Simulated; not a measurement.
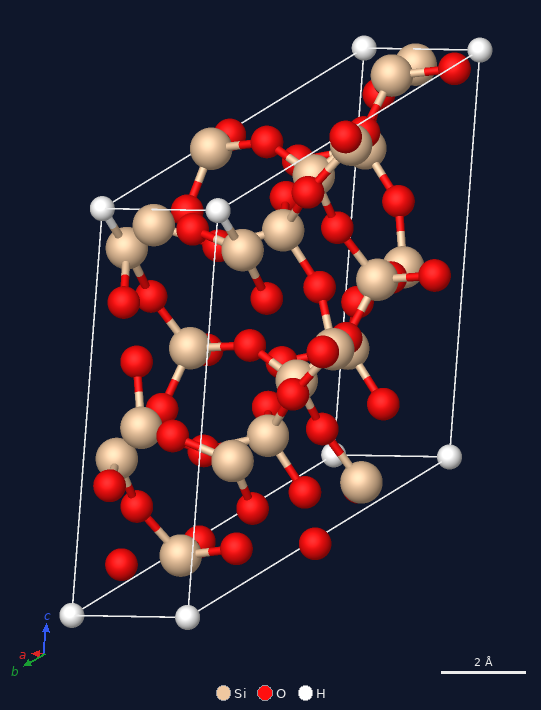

The image is a ball-and-stick drawing of a crystal, viewed from a general direction. The parallelepiped is the simulation cell. Cell: a = 9.838 Å, b = 9.838 Å, c = 10.094 Å, α = 104.86°, β = 104.86°, γ = 117.35°.

The stoichiometry is Si₁₆HO₃₂. The structure is triclinic, space group P1. Content of the cell: 16 Si, 1 H, 32 O (Z = 1). The neighbours of O are two Si at about 1.6 to 1.8 Å. The coordination shell of H holds one Si at about 1.5 Å. The bonds build a three-dimensional framework.

The model was built from a structure listed in the Materials Project, repeated into a supercell with a point defect put in. The atoms were relaxed in a fixed cell with DFT PBE, scalar-relativistic, plane waves, PAW.

The PBE relaxation behind this (49 atoms in its input) needed 3.9 min on 4 threads of Intel Xeon 6975P-C (Granite Rapids), with a peak memory of 2.7 GiB. The host was shared, and the program was a development build.
